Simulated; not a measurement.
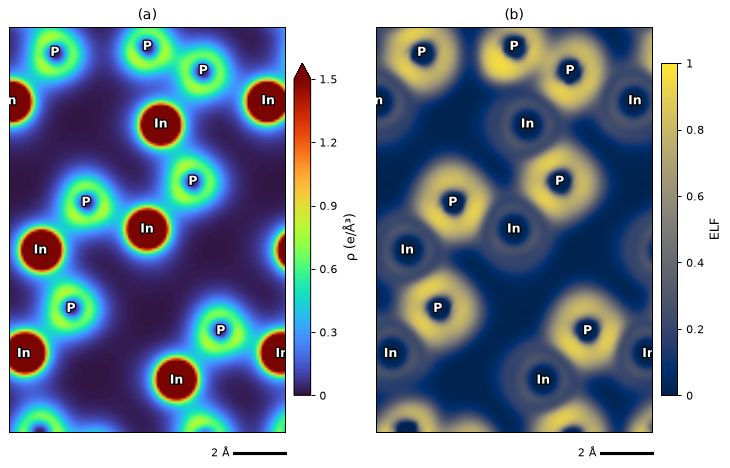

In18P19 (cell charge +1, with a compensating background) (cell with a defect). (a) valence charge density (pseudo); (b) ELF on the (101̄) plane of the calculation cell.

The calculation used an electronic-structure code, DFT PBE, scalar-relativistic, plane waves, PAW.

The density is the valence pseudo-density of a PAW calculation; it isn't the true density close to the nuclei.

Describe what can be read from this map.

Answer.
- The section cuts through In and P sites.
- P–P (2.37 Å): the density is about 0.56 e/Å³ at the midpoint; the ELF peaks at about 0.85 between the atoms.
- In–P (2.54 Å): ρ at the midpoint is about 0.45 e/Å³; the ELF peaks at about 0.90 in the valence shell of P, 0.9 Å from its nucleus, and is about 0.55 at the midpoint.
- In–P (2.58 Å): ρ at the midpoint is about 0.43 e/Å³; the ELF peaks at about 0.90 in the valence shell of P, 0.9 Å from its nucleus, and is about 0.55 at the midpoint.
- In–P (2.65 Å): the density is about 0.37 e/Å³ at the midpoint; the ELF peaks at about 0.90 in the valence shell of P, 0.9 Å from its nucleus, and is about 0.50 at the midpoint.
- In–P (2.77 Å): ρ is about 0.29 e/Å³ halfway; the ELF peaks at about 0.85 in the valence shell of P, 0.9 Å from its nucleus, and drops to about 0.20 between the two atoms.
- Between the atoms the lowest density in this plane is 0.008 e/Å³.

Does the calculation make it a metal, or give it a gap?

Answer. It is gapped, with a Kohn–Sham gap of 0.48 eV on the k-point mesh (the band edges may lie off the mesh, which would make the gap smaller).

The PBE relaxation behind this (37 atoms in its input) took 3.3 min (wall time) on 4 threads of Arm Neoverse V1, with a peak memory of 3.5 GiB. The command was `dft run input.yaml --threads 4 --pin off --max-ram 10240MiB --backend cpu --events-out ev --progress --plain --runs-dir out`. The host was shared with other jobs. The program was a development build.
